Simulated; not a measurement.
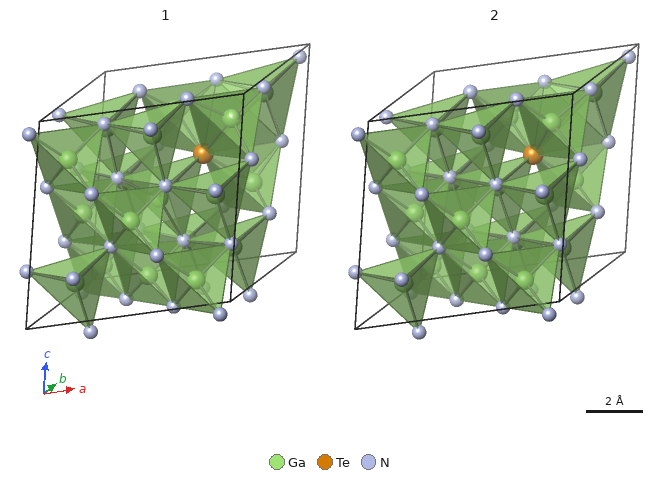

Two geometries of a defect cell of composition Ga18TeN17, drawn at one scale. One is the start of a relaxation, the other its converged end. A polyhedral model of the cell of the calculation (origin shifted), seen slightly off an axis.

These are results of DFT LDA, scalar-relativistic, plane waves, PAW, not measurements. Set-up: plane-wave cutoff 420 eV; k-point mesh 2 × 2 × 2; occupations gaussian; smearing width 0.01 eV; mesh shifted by (0.5, 0.5, 0.5); collinear spin; atoms relaxed in a fixed cell; force threshold 0.025 eV/Å; at most 45 steps.

Question: Which one is relaxed?

Answer: Structure 1 is the relaxed one. Case: Te on a N site (b), charge +0, atoms relaxed at the host's cell. The largest move is that of a Ga atom, 0.54 Å along [−2 −2 −3]. Largest moves by element: Ga 0.54 Å, N 0.13 Å, Te 0.06 Å. The cell doesn't change. Some distances before and after: Ga–Te 1.889 → 2.415 Å, Ga–Te 1.973 → 2.396 Å, Ga–Te 2.017 → 2.396 Å, Ga–N 2.053 → 1.883 Å. Among the angles between lasting bonds that change: Te–Ga–N 115.6° → 96.5°, Te–Ga–N 111.4° → 95.4°, N–Ga–N 103.3° → 119.3°. The energy falls by 11.502 eV per cell of the calculation in 5 geometry steps. Largest force component: 21 eV/Å at the start, 0.011 eV/Å at the end. The program noted that the starting moments weren't kept. The run may lie on a higher electronic state than the lowest, so the end point isn't shown to be the ground-state structure.

Limits of the set-up: the k-point mesh is coarse for a cell with partly filled bands; the periodic images lie only 7.5 Å apart, so the values are limited by the cell's size.

The LDA relaxation behind this (36 atoms in its input) took 11 min of wall time on 4 threads of AMD EPYC (Zen 3), with a peak memory of 2 GiB. Command: `dft run input.yaml --threads 4 --pin off --max-ram 8192MiB --backend cpu --events-out ev --progress --plain --runs-dir out`. The machine was shared, and the program was a development build.
